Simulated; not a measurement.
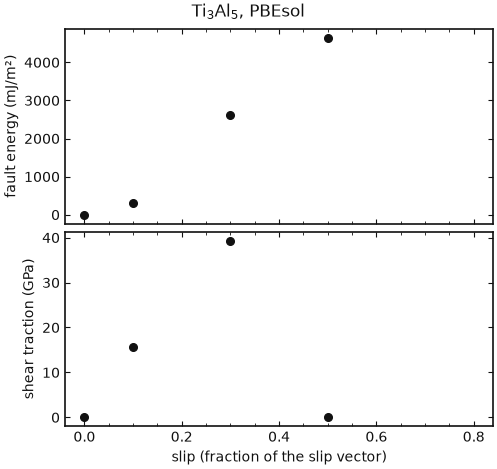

Plotted: fault energy and shear traction against slip for Ti₃Al₅, space group P4/mmm (No. 123).

The given structure:
```yaml
crystal:
  lattice:
    - [-3.88330, 0.00000, 0.00000]
    - [0.00000, -3.88330, 0.00000]
    - [0.00000, 0.00000, 16.59377]
  atoms:
    - { symbol: Ti, position: [0.00000, 0.00000, 0.18690] }
    - { symbol: Ti, position: [0.00000, 0.00000, 0.68690] }
    - { symbol: Ti, position: [0.50000, 0.50000, 0.43690] }
    - { symbol: Ti, position: [0.50000, 0.50000, 0.93690] }
    - { symbol: Ti, position: [0.50000, 0.50000, 0.18690] }
    - { symbol: Ti, position: [0.50000, 0.50000, 0.68690] }
    - { symbol: Al, position: [0.00000, 0.50000, 0.06308] }
    - { symbol: Al, position: [0.00000, 0.50000, 0.56308] }
    - { symbol: Al, position: [0.00000, 0.50000, 0.31072] }
    - { symbol: Al, position: [0.00000, 0.50000, 0.81072] }
    - { symbol: Al, position: [0.50000, 0.00000, 0.06308] }
    - { symbol: Al, position: [0.50000, 0.00000, 0.56308] }
    - { symbol: Al, position: [0.50000, 0.00000, 0.31072] }
    - { symbol: Al, position: [0.50000, 0.00000, 0.81072] }
    - { symbol: Al, position: [0.00000, 0.00000, 0.43690] }
    - { symbol: Al, position: [0.00000, 0.00000, 0.93690] }
```

How it was computed, with an electronic-structure code: rigid slide of a crystal across a plane by tilting cell vector c, one fault a cell, unrelaxed, by plane-wave density functional theory with PAW datasets, free energies less that of the undisturbed cell; scalar-relativistic. Level: PBEsol, no spin polarisation.

wave cutoff 420 eV; k mesh 10×10×3; occupations Gaussian; smearing width 0.15 eV; k shift (0, 0, 0) (mesh steps); start relaxed; height of the cut 0 (fraction of cell vector c); slip vector (1, 0) (multiples of cell vectors a and b).

The points at slip 0.6 and 0.8 follow from computed ones by symmetry.

The points at slip 0.2, 0.4, 0.6 and 0.8 are left out of the plot. What values does the calculation give there?

```tsv
slip (fraction of the slip vector)	fault energy (mJ/m²)	shear traction (GPa)
0.2	1212.7	30.95
0.4	4024.2	29.40
0.6	4024.2	-29.40
0.8	1212.7	-30.95
```

Run times: 6 of the runs behind this (PBEsol single point; inputs of 16 atoms) needed 14 to 83 s of wall time each (median 58 s), on 2 threads of Arm Neoverse V2. Launch command: `dft run input.yaml --threads 2 --pin off --max-ram 5120MiB --backend cpu --events-out ev --progress --plain --runs-dir out`. The hosts were shared with other jobs. The program was a development build.
